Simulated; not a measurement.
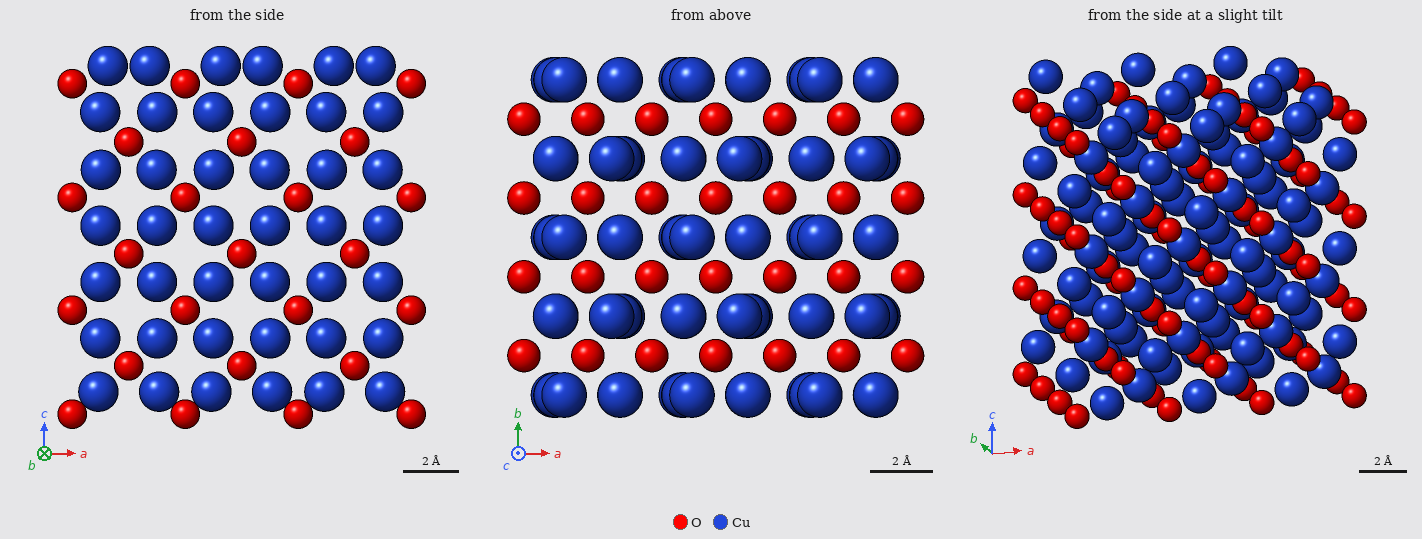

A spheres-only picture of a periodic slab, seen from the side, from above and from the side at a slight tilt. The surface normal points up in side views; the vacuum is left out. 3×2 cells are drawn in the plane, with atoms at the edges repeated.

The cell holds 14 Cu, 14 O. The slab was cut from bulk CuO (Cccm).

Question: Which species face the vacuum on either side?

Answer: The top face ends in Cu, the bottom face in O. The faces differ, so the slab can carry a dipole.

Question: How far does the slab extend along the normal?

Answer: About 13 Å from the lowest to the highest atom.

Question: How are the atomic planes stacked?

Answer: 14 planes: Cu / O / Cu / O / Cu / O / Cu / O / Cu / O / Cu / O / Cu / O.

Question: Along which plane was the crystal cut?

Answer: (0 1 0).

Level of theory: DFT PBE, scalar-relativistic, plane waves, PAW. Settings were plane-wave cutoff 420 eV, an 8×7×1 grid in reciprocal space, Gaussian smearing of 0.1 eV, no spin polarisation.

Question: Work functions?

Answer: 4.23 eV at the top and 7.36 eV at the bottom.

Origin of the cell: a structure as deposited in the Crystallography Open Database, from which, or from its relaxed cell, a slab was cut. The atoms were relaxed in a fixed cell with DFT PBE, scalar-relativistic, plane waves, PAW.

Timing: the PBE relaxation behind this (28 atoms in its input) took 18 min (wall time) on 4 threads of Arm Neoverse V2, with a peak memory of 4.2 GiB. The command was `dft run input.yaml --threads 4 --pin off --max-ram 10240MiB --backend cpu --events-out ev --progress --plain --runs-dir out`. The host was shared, and the program was a development build.
